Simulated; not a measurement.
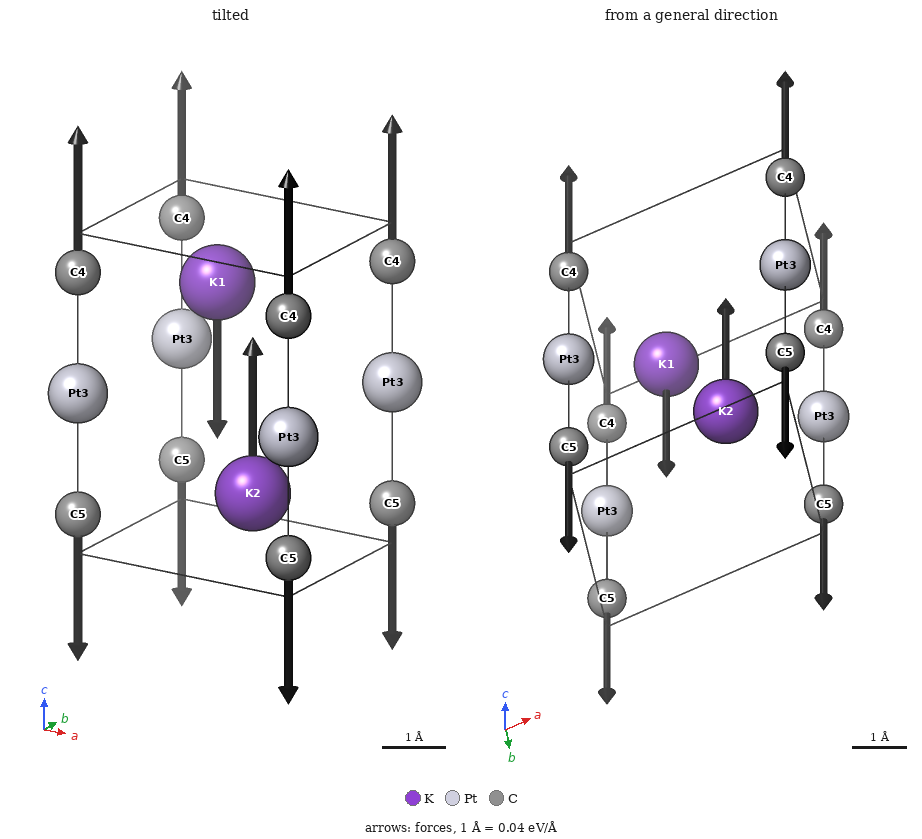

Drawn in the spheres-only manner and seen slightly off an axis and from a general direction. The lines enclose the simulation cell; boundary atoms appear with their images. The arrows are the computed forces on the atoms.

System: K₂PtC₂. Setup: DFT LDA, scalar-relativistic, plane waves, PAW; 420 eV cutoff, a 6×6×6 k-point grid, Gaussian smearing of 0.05 eV, no spin polarisation.

Judging by the arrows, is the geometry relaxed?

Answer. No. The atoms still feel forces of up to about 0.082 eV/Å, above a usual threshold of 0.01 to 0.03 eV/Å.

The model was built from a structure listed in the Materials Project. The cell was then strained or its atoms displaced on purpose. The program was used for an electronic-structure calculation on it.

Timing: the LDA single point behind this (5 atoms in its input) took 4.7 s on one thread (processor not recorded). The program was a development build.
